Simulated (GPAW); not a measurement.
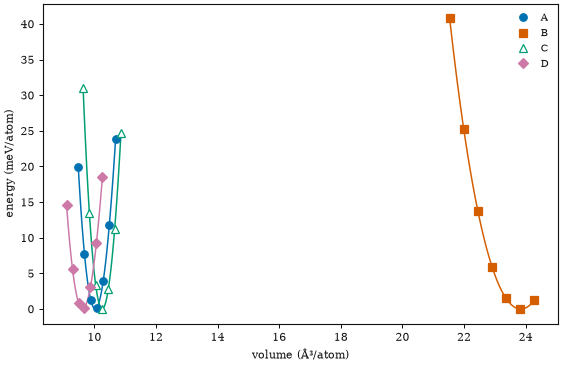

The figure shows the energy against volume, with one curve for each compound, for CaGa₂, MgB₂, ScB₂ and ZrB₂ (all in space group P6/mmm (No. 191)). The labels are replaced by letters.

Method: PAW DFT in plane waves, on a grid or in atomic orbitals, no spin polarisation; energies at scaled volumes of the given cell, shape and fractions fixed, counted from the fit's minimum, third-order Birch-Murnaghan fit (GPAW 26.7.0). Level: PBE.

- occupations: Fermi–Dirac
- smearing width: 0.05 eV
- potentials: GPAW PAW data sets (gpaw data 1.2.1)

Q: Which letter stands for which compound?

A: A: ScB2; B: CaGa2; C: ZrB2; D: MgB2.

Keep in mind: the atomic fractions, and in a volume scan the shape, are frozen while scaling, which makes layered, chain and framework solids too stiff.

Timing: 4 timed runs behind this (PBE equation of state; inputs of 3 atoms) took 75 s to 5 min of wall time each, on one thread of various AMD EPYC, Arm Neoverse and Intel Xeon processors. The hosts were shared with other jobs, which can slow a run.
